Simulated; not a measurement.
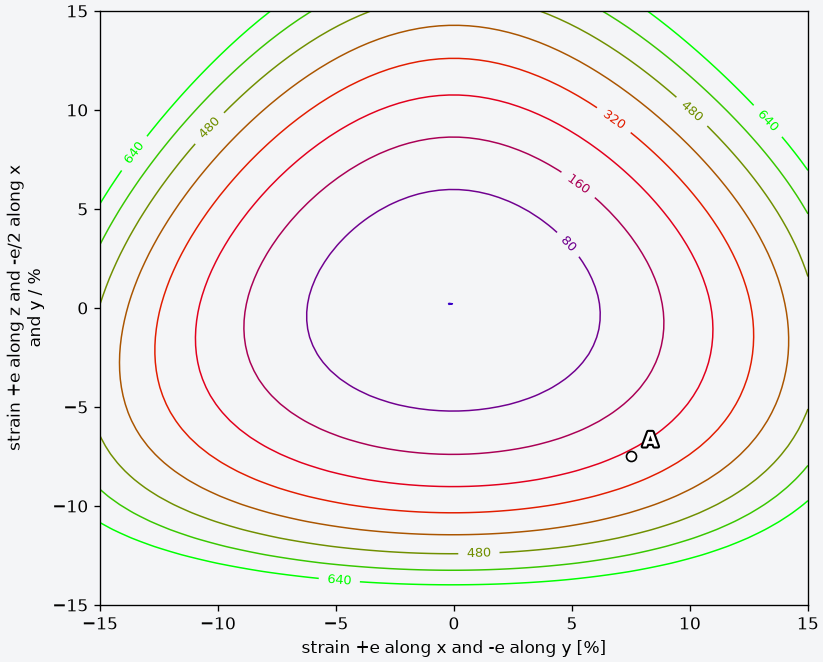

TaN (P6_3mc, No. 186; 4 atoms in the cell). 
- The energy is mapped over two homogeneous strains (x along [1 0 0], y along [1 2 0], z along [0 0 1] of the conventional cell).
- First axis: strain +e along x and -e along y. Second axis: strain +e along z and -e/2 along x and y.
- Nothing is relaxed (fractional coordinates fixed).
- The scan uses a 5 × 5 grid.
- Points are written as (first, second).
- All energies are given in meV/atom relative to the lowest grid point.
- One point of the grid has a gap on the k-mesh.
- Level of theory: DFT PBE, scalar-relativistic, plane waves, PAW. Settings: cutoff 520 eV, k-mesh 15×15×8 in the order of the run's cell vectors, gaussian smearing 0.15 eV, no spin polarisation.

Drawn: contour lines labelled in meV/atom (none above 640), the point A. Between grid points the surface is interpolated.

Question: Which way does the force act at A, and how strong is it?

Answer: A, at (7.5 %, −7.5 %), is not a stationary point. The computed force is 25 meV/atom for each 1 % towards smaller values of the first coordinate and 44 meV/atom for each 1 % towards larger values of the second coordinate.

PAW datasets: the set soft_1.

Timing: the run behind this (4 atoms in its input) took 16 min on 2 threads of Arm Neoverse N1. Launch command: `dft run input.yaml --threads 2 --pin off --max-ram 4096MiB --backend cpu --events-out ev --progress --plain --runs-dir out`. The host was shared with other jobs. The program was a development build.
